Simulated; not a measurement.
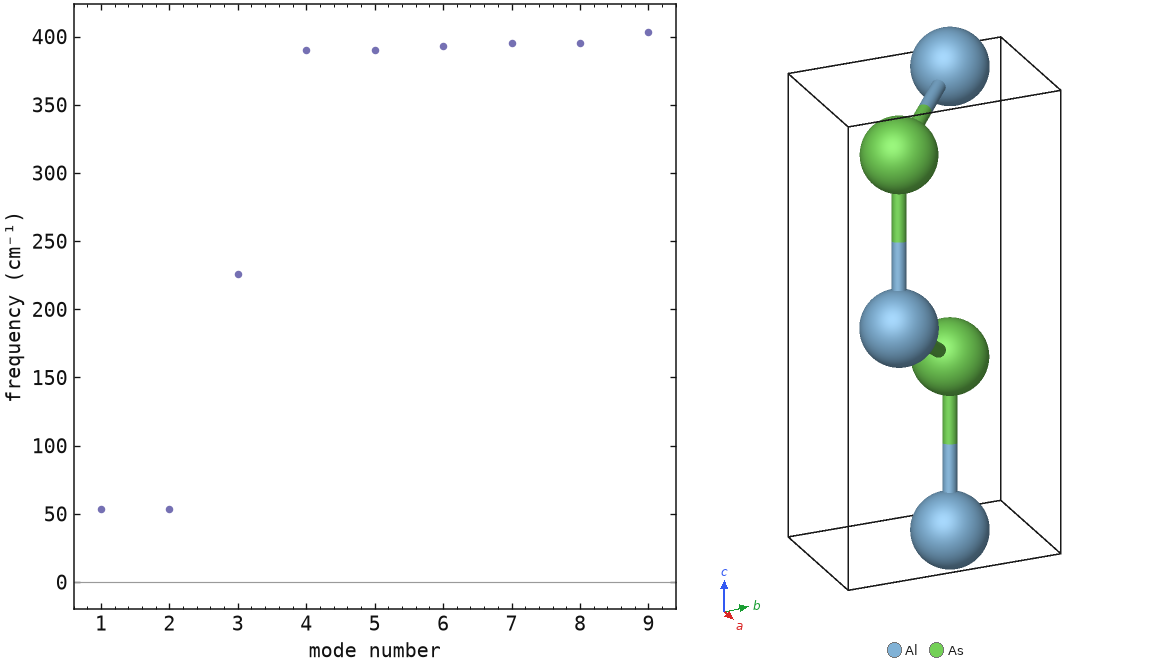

Zone-centre optical phonon frequencies (the three acoustic modes are left out) for AlAs, space group P6_3mc (No. 186). The conventional cell is drawn beside the plot.

No frequency is imaginary, so the structure is stable to these displacements (zone-boundary modes weren't tested here). The highest mode lies at 403.6 cm⁻¹ (without the field of polar modes). The optical modes lie at 53.5 (×2), 225.5, 389.8 (×2), 393.1, 395.0 (×2), 403.6 cm⁻¹.

How it was computed, with an electronic-structure code: harmonic phonon frequencies at the zone centre with atoms at rest in the given cell, without the long-range term of polar modes, the three translations left out, imaginary frequencies are negative; plane waves with PAW datasets, Γ-centred k mesh. Level: LDA, no spin polarisation.

wave cutoff 420 eV; k mesh 12×12×4; occupations fixed; pressure 8 GPa; phonon method linear response.

The given structure:
```yaml
crystal:
  lattice:
    - [3.85400, 0.00000, 0.00000]
    - [-1.92700, 3.33766, 0.00000]
    - [0.00000, 0.00000, 6.34715]
  atoms:
    - { symbol: Al, position: [0.33333, 0.66667, 0.00109] }
    - { symbol: Al, position: [0.66667, 0.33333, 0.50109] }
    - { symbol: As, position: [0.33333, 0.66667, 0.37491] }
    - { symbol: As, position: [0.66667, 0.33333, 0.87491] }
```

Note: response not fully shown to be converged on the k mesh.

The LDA phonon run behind this took 6.2 min on one thread of Arm Neoverse V1, with a peak memory of 1.4 GiB. Launch command: `dft run input.yaml --threads 1 --pin off --max-ram 3072MiB --backend cpu --events-out ev --progress --plain --runs-dir out`. The host was shared, and the program was a development build.
